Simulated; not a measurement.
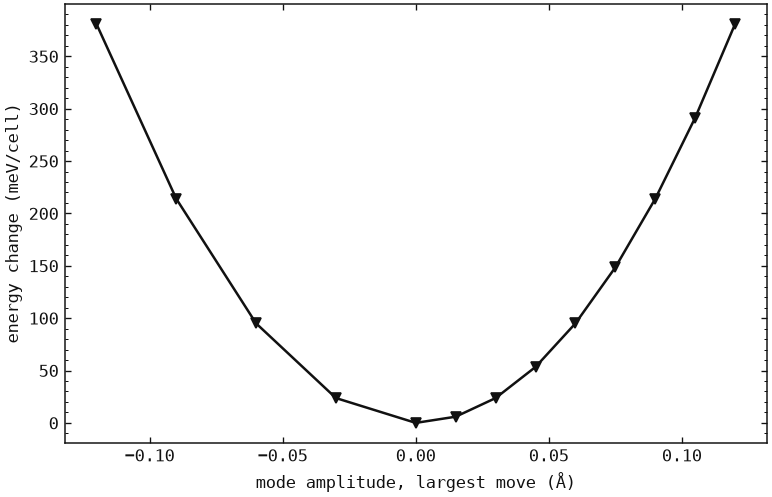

Plotted: energy change against mode amplitude.

Method: a normal mode of the cell frozen into a crystal at growing amplitude, by plane-wave density functional theory with PAW datasets, free energies less that of the undisturbed cell, pressure positive in compression; scalar-relativistic. Level: PBE, no spin polarisation.

### For which of these solids was it computed?
A. C, Fd-3m (No. 227), 5.7 Å³/atom
B. AlRu, Pm-3m (No. 221), 13.6 Å³/atom
C. InSe, P6_3/mmc (No. 194), 33.3 Å³/atom

A, C: energy change from 0.0 meV/cell to 380.9 meV/cell. The others give: AlRu, energy change from 0.0 meV/cell to 460.5 meV/cell; InSe, energy change from 0.0 meV/cell to 140.2 meV/cell.

Run times: 22 of the runs behind this (PBE single point) took 6.2 to 61 s of wall time each (median 25 s), on 2 threads of Intel Xeon at 2.5 GHz (Skylake/Cascade Lake). Shared hosts; development build.
